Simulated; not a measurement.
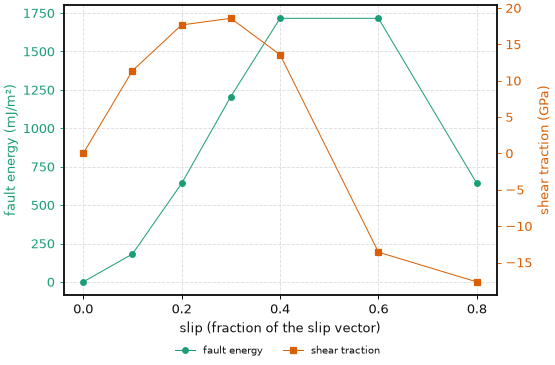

Computed with an electronic-structure code: rigid slide of a crystal across a plane by tilting cell vector c, one fault a cell, unrelaxed, by plane-wave density functional theory with PAW datasets, free energies less that of the undisturbed cell; scalar-relativistic. Level: PBE, no spin polarisation.

- wave cutoff: 420 eV
- k mesh: 15×14×4
- occupations: Gaussian
- smearing width: 0.15 eV
- k shift: (0, 0, 0) (mesh steps)
- start: relaxed
- height of the cut: 0 (fraction of cell vector c)
- slip vector: (1, 0) (multiples of cell vectors a and b)

Starting cell:
```xyz
12
Lattice="-3.0553 0.0000 0.0000 0.0000 -3.2583 0.0000 0.0000 0.0000 14.1282" Properties=species:S:1:pos:R:3 pbc="T T T"
Si   -1.5276   -1.6292    1.6164
Si   -1.5276   -1.6292    6.3258
Si   -1.5276   -1.6292   11.0352
Si    0.0000    0.0000   12.5122
Si    0.0000    0.0000    3.0934
Si    0.0000    0.0000    7.8028
Ni   -1.5276   -1.6292   13.3858
Ni   -1.5276   -1.6292    3.9670
Ni   -1.5276   -1.6292    8.6764
Ni    0.0000    0.0000    0.7429
Ni    0.0000    0.0000    5.4523
Ni    0.0000    0.0000   10.1617
```

Fault energy and shear traction against slip for SiNi, space group Pmmn (No. 59).

The points at slip 0.6 and 0.8 follow from computed ones by symmetry.

The highest fault energy among the points, a lower bound to the barrier to rigid slip along this vector, is 1720 mJ/m² at slip 0.4; no local minimum, hence no metastable fault, shows among the points. The shear traction goes from 0.00 GPa at slip 0.0 to −17.67 GPa at 0.8, not monotonically, with a high of 18.58 GPa at 0.3.

Keep in mind: no spin polarisation, a magnetic state may lie lower.

Timing: 5 of the runs behind this (PBE single point; inputs of 12 atoms) needed 41 to 58 s of wall time each (median 56 s), on 2 threads of Intel Xeon at 2.6 GHz (Ice Lake). Launch command: `dft run input.yaml --threads 2 --pin off --max-ram 5120MiB --backend cpu --events-out ev --progress --plain --runs-dir out`. The hosts were shared, and the program was a development build.
